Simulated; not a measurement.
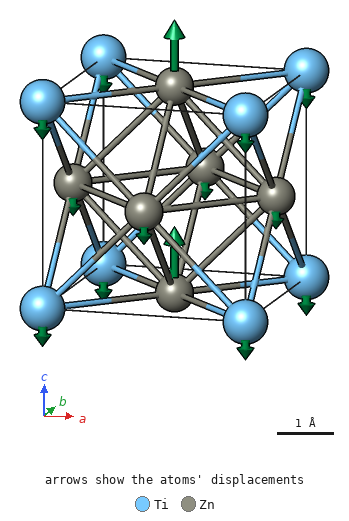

Normal modes of crystalline TiZn$_{3}$ at 1.02 times its rest volume, space group Pm-3m (No. 221), at the zone centre. The optical levels lie at 142 (×3), 149 (×3), 264 (×3) cm⁻¹. One mode is drawn. Displacements are drawn as green arrows; their common scale and sign are arbitrary. A ball-and-stick model of the cell of the calculation, seen slightly off an axis.

All numbers below come from DFT LDA, scalar-relativistic, plane waves, PAW. (plane-wave cutoff 420 eV; k-point mesh 12 × 12 × 12; occupations fermi dirac; smearing width 0.15 eV; no spin polarisation)

The frequencies depend somewhat on the k-mesh and the smearing.

### Which of these frequencies is the drawn mode's?

The level at 149 cm⁻¹. This is the T₁u mode (triply degenerate; one member of the set is drawn), optical level 2 of 3, counted from below, infrared-active by symmetry. All motion is along c; the kinetic energy is shared as Zn 91 %, Ti 9 %. In this calculation the crystal has no gap, so free carriers would screen its infrared response.

A run of the LDA phonon calculation behind this needed 4.6 min on one thread of Arm Neoverse V1, with a peak memory of 2.1 GiB. Launch command: `dft run input.yaml --threads 1 --pin off --max-ram 3072MiB --backend cpu --events-out ev --progress --plain --runs-dir out`. The host was shared, so the time is rough. The program was a development build.
